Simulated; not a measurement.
# ZnNi: what the electrons do

Space group P4/mmm; spin-polarised.

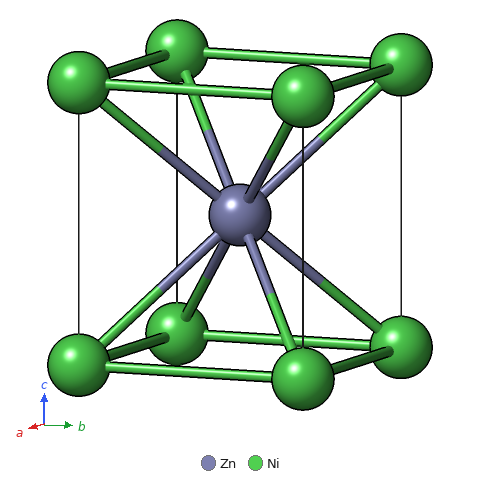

The conventional cell.

```
Zn Ni
1.0
     2.75418    0.00000    0.00000
     0.00000    2.75418    0.00000
     0.00000    0.00000    3.21400
Zn Ni
1 1
Direct
  0.50000 0.50000 0.50000
  0.00000 0.00000 0.00000
```

Computed with an electronic-structure code, DFT PBE, scalar-relativistic, plane waves, PAW.

Core electrons are frozen (PAW), so the maps are meaningful between the atoms, not at the nuclei.

## 1. Bonding charge

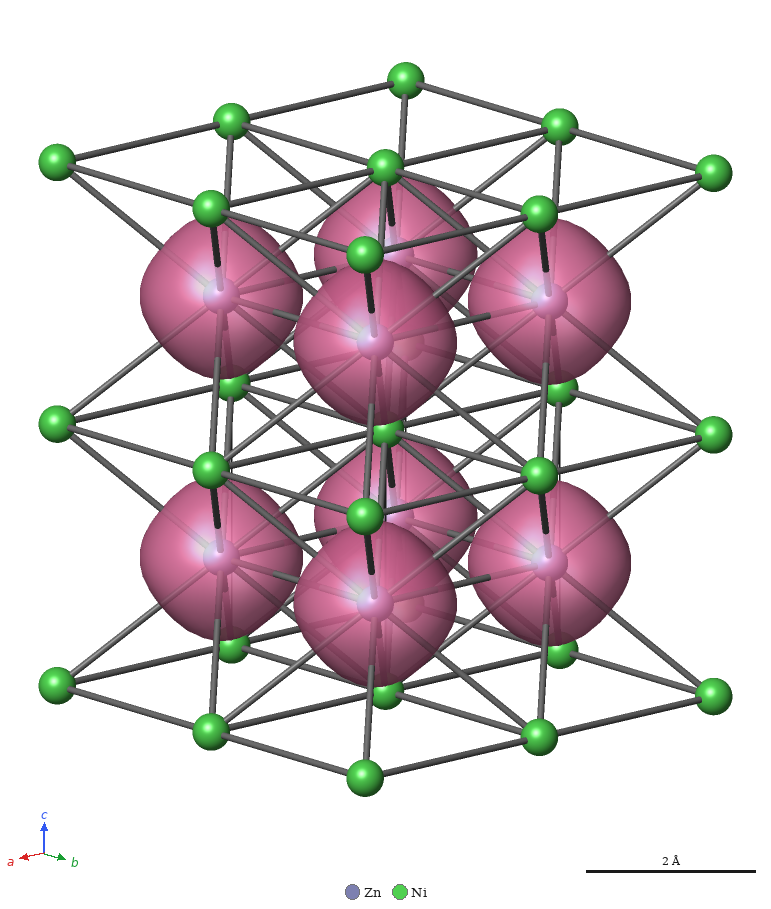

Density of the crystal less the sum of free-atom densities: pink surfaces at −0.03, none at +0.03 e/Å³, in the conventional cell, repeated, seen at an oblique angle (the regions close to the nuclei are left out). Cores are masked to 0.8 Å (Zn) and 0.8 Å (Ni).

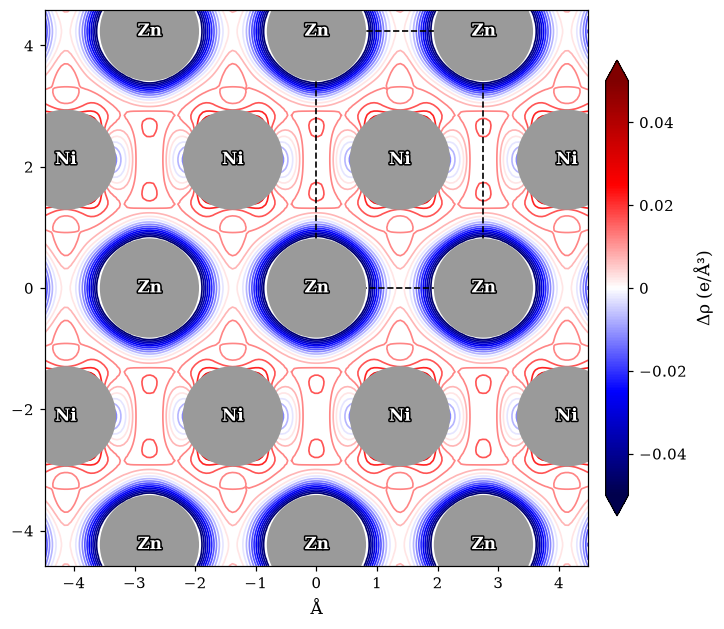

The same field as a map on the (101) plane of the conventional cell, with grey discs over the atomic cores.

Read the map: where is density gained and where lost?

Ni–Zn (2.52 Å): Δρ is +0.009 e/Å³ at the midpoint.
- Zn–Zn (2.75 Å): Δρ is about zero at the midpoint.
- Ni–Ni (2.75 Å): Δρ is +0.015 e/Å³ at the midpoint.
- Over the whole cell, outside the masked cores, the largest gain lies at the edge of the masked core of Ni, and the largest loss lies at the edge of the masked core of Zn.
- The rearranged charge, half the integral of |Δρ|, is about 0.13 e an atom.
- Bader charges: Zn +0.21 and Ni −0.21 e. Among metals such charges hang on how the charge between the atoms is shared out.

## 2. States by energy

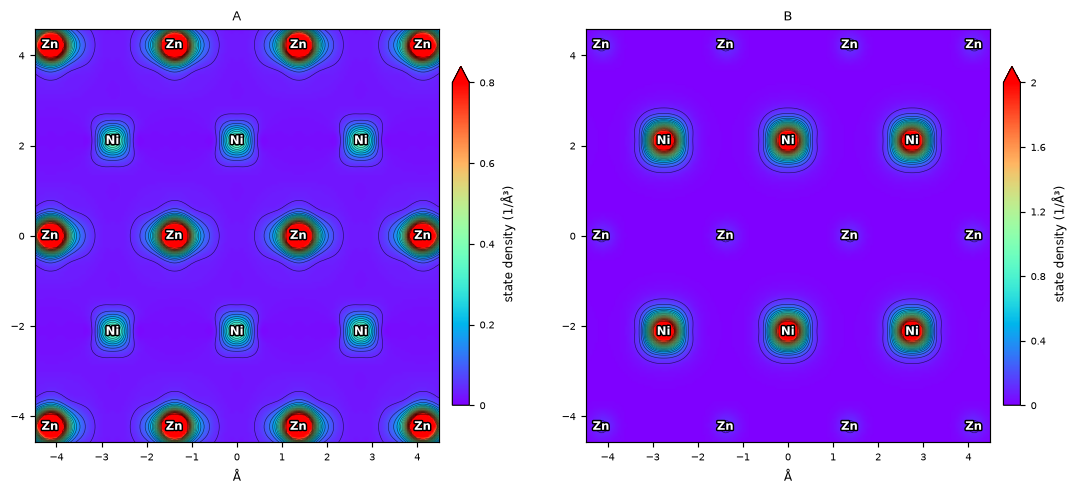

ZnNi: densities of the states in two energy windows, on the (011) plane of the conventional cell.

The windows, about the Fermi level, are −6.7 to −3.4 eV and −1.2 to 0.0 eV. Which panel shows which?

Panel A: −6.7 to −3.4 eV, the middle third of the occupied valence band, mainly Zn 3d (45 %), Zn 4s (25 %) and Ni 3d (20 %).
Panel B: −1.2 to 0.0 eV, the filled states just under the Fermi level, mainly Ni 3d (95 %).
The characters are Löwdin shares on a minimal set of atomic orbitals.

## 3. Change of volume

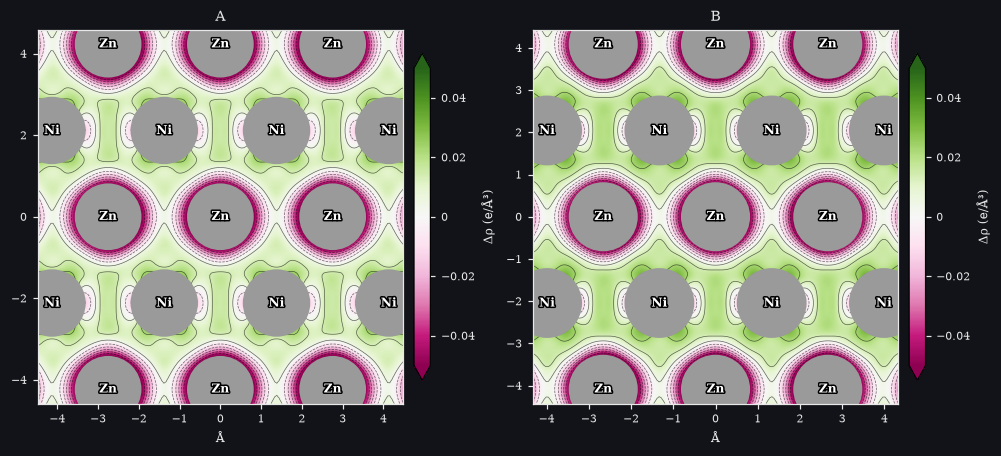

ZnNi: deformation density on the (101̄) plane of the conventional cell at two volumes, with the same fractional coordinates and one colour scale. Grey discs cover the cores. Panel B has 90 % of the volume of panel A.

What changes between the database cell and the scaled one?

From A to B, Ni–Zn goes from 2.52 to 2.44 Å, and Δρ at its midpoint from +0.009 to +0.013 e/Å³. From A to B, Zn–Zn goes from 2.75 to 2.66 Å, and Δρ at its midpoint stays at about zero. From A to B, Ni–Ni goes from 2.75 to 2.66 Å, and Δρ at its midpoint from +0.015 to +0.02 e/Å³. The pressure is −1 GPa in A and 18 GPa in B. The rearranged charge is 0.13 e an atom in A and 0.14 e in B.

## 4. Moving an atom

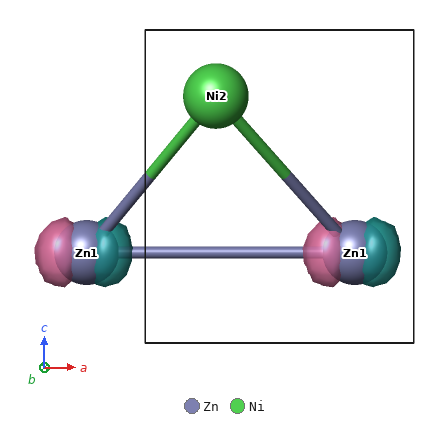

ZnNi: one atom of the 2-atom cell (and its periodic copies) was moved a little. Density after less density before, teal at +1.5 and pink at −1.5 e/Å³, seen along the b axis; cell a = 2.75 Å, b = 2.75 Å, c = 3.21 Å, α = 90.00°, β = 90.00°, γ = 90.00°. The lobes lie largely inside the PAW sphere, where the density is a smoothed one.

Find the displaced atom and its direction.

Zn1 moved towards the teal lobe, to the right in the picture. In the run the shift was 0.05 Å along [1 0 0] in the axes of the cell drawn.

How much does the computed force on the atom change?

The force on it changes by 0.25 eV/Å along the move, against it: a stiffness of about 5.1 eV/Å² for this sublattice shift.

## 5. Putting it together

The two pressures give a mean stiffness −ΔP/Δln V of about 183 GPa over this range, with the atoms held at their fractional positions.

Timing: 4 timed runs behind this (inputs of 2 atoms) needed 22 to 48 s of wall time each, on 2 threads of Arm Neoverse N1. Launch command: `dft run input.yaml --threads 2 --pin off --max-ram 4096MiB --backend cpu --events-out ev --progress --plain --runs-dir out`. The hosts were shared, so the times are rough. The program was a development build.
